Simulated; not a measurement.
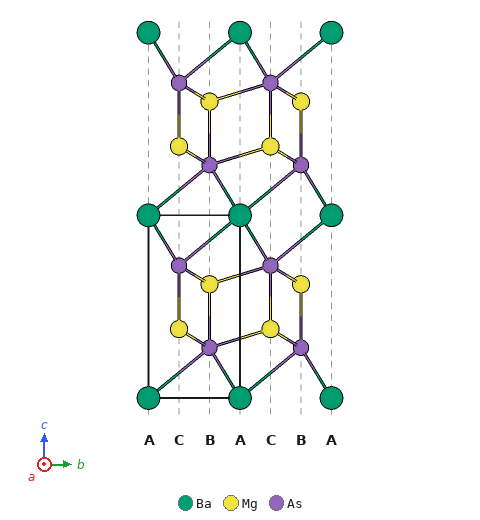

Projection along an edge of the hexagonal mesh, stacking direction c upwards. The dashed lines mark the three columns A (0, 0), B (1/3, 2/3) and C (2/3, 1/3). The sequence starts with the first layer at or above the cell's origin.

System BaMg₂As₂; source of the atomic positions: the input geometry of an electronic-structure calculation (not necessarily at equilibrium).

Q: Read off the stacking sequence over one period.

A: Ba(A) – As(B) – Mg(C) – Mg(B) – As(C) (five layers in 7.77 Å).

Q: How are the As layers alone stacked?

A: As layers alone: BC, the hexagonal close-packed type.

Q: Which positions between or in the As layers do the other atoms fill?

A: Mg: two tetrahedral sites; Ba: one octahedral site (per hexagonal cell).

The PBE single point behind this (5 atoms in its input) took 6.9 s of wall time on one thread (processor not recorded). The program was a development build.
